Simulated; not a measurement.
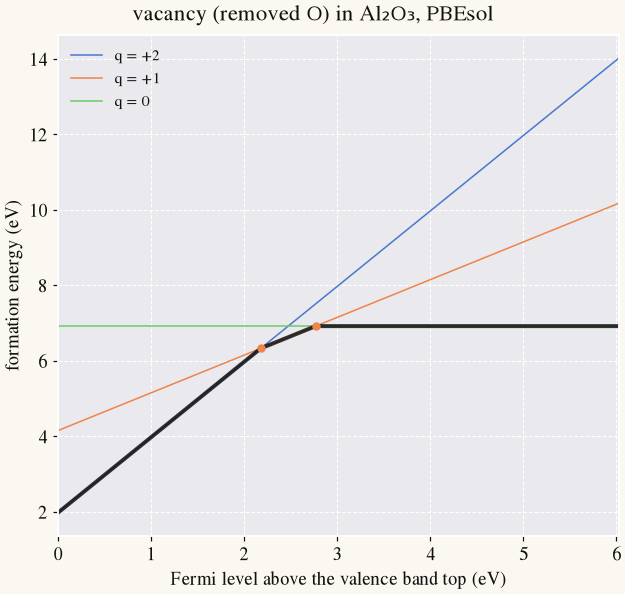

The figure shows the formation energy of each charge state against the Fermi level for vacancy (removed O) in Al₂O₃. The thick line follows the lowest charge state; the axis spans the host's computed gap.

Cell as given: a = 5.140 Å, b = 5.140 Å, c = 5.140 Å, α = 55.34°, β = 55.34°, γ = 55.34°; 10 atoms.

Calculation: charge states of a point defect in a periodic supercell, each relaxed, energies over the elements' standard states with the Fermi level at the host's valence band top, point-charge and potential alignment terms added, no band filling term, levels over that top; plane waves with PAW datasets; energies extrapolated to zero smearing. Level: PBEsol, allowed.

- host atoms in supercell: 40
- wave cutoff: 420 eV
- k mesh: 2×2×2
- occupations: Gaussian
- smearing width: 0.01 eV
- k shift: (0.5, 0.5, 0.5) (mesh steps)
- start displacement: 0 Å
- defect kind: vacancy
- removed element: O
- added element: none
- defect place: (0.9441, 0.5559, 0.25) (fraction of the host cell vector)
- host gap: 6.03 eV
- static dielectric xx yy zz: (9.72, 9.72, 11.81)

At which Fermi levels does the stable charge change?

The stable charge changes at 2.19 eV (+2/+1) and 2.77 eV (+1/0) above the valence band top.

Which charge is stable in p-type, intrinsic and n-type conditions?

Of the charges run, the lowest is +2 at the valence band top, 0 at mid-gap and 0 at the conduction band bottom, 6.03 eV higher.

Caveats: charged cell in a neutralising background; coarse k mesh; potential alignment in doubt; small supercell; symmetry that the supercell leaves at the site kept.

The computed values:

```
charge  formation energy with the Fermi level at the valence band top (eV)
    +2                                                                1.97
    +1                                                                4.15
     0                                                                6.92
```

Wall time of the runs: PBEsol single point (40 atoms), 3.5 s on 4 threads of Arm Neoverse N1; PBEsol relaxation (3 runs, 39 atoms), 33 to 71 s each on 4 threads of Arm Neoverse V1. Launch command: `dft run input.yaml --threads 4 --pin off --max-ram 10240MiB --backend cpu --events-out ev --progress --plain --runs-dir out`. This isn't a like-for-like benchmark. The machines were shared with other jobs. The program was a development build.
